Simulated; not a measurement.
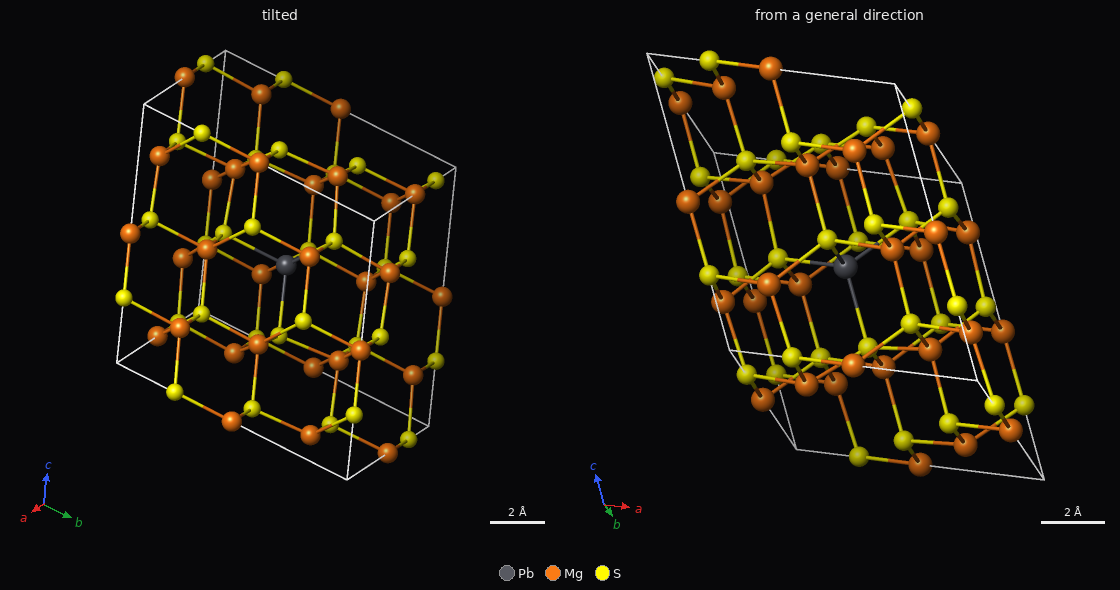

A ball-and-stick rendering, viewed slightly off an axis and from a general direction. The lines enclose the supercell; boundary atoms appear with their images. The host is MgS, in a cell of 32 sites, and the cell carries a charge of +1.

### What kind of defect was put in?

Lead on a magnesium site (a substitutional impurity). It is bonded to four S in a tetrahedral arrangement at about 2.7 Å.

Electronic-structure method: DFT PBE, scalar-relativistic, plane waves, PAW. Parameters: cutoff 420 eV, a 2×2×2 grid in reciprocal space, Gaussian smearing of 0.01 eV, collinear spins.

### Is the defect spin-polarised?

Yes, a net moment of 1.0 μB per cell in this solution.

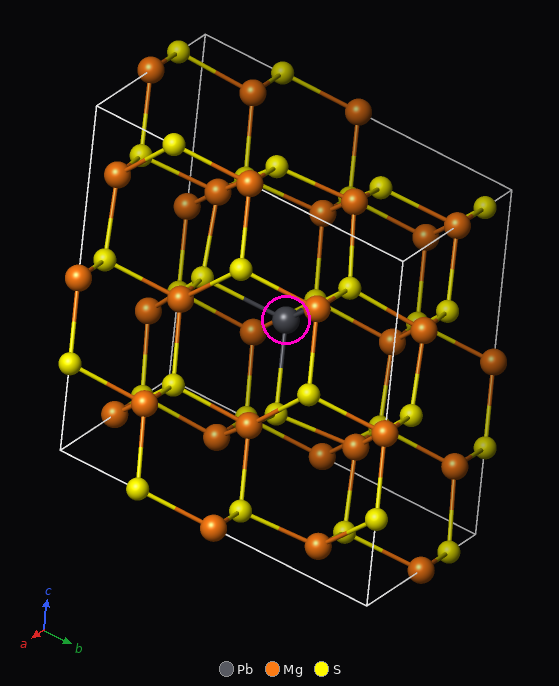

The same cell with a ring at the defect's site.

The atoms were relaxed in the host's cell with the program, DFT PBE, scalar-relativistic, plane waves, PAW.

The PBE relaxation behind this (32 atoms in its input) took 99 s (wall time) on 4 threads of Arm Neoverse V1, with a peak memory of 2.4 GiB. The machine was shared, so the time is rough. The program was a development build.
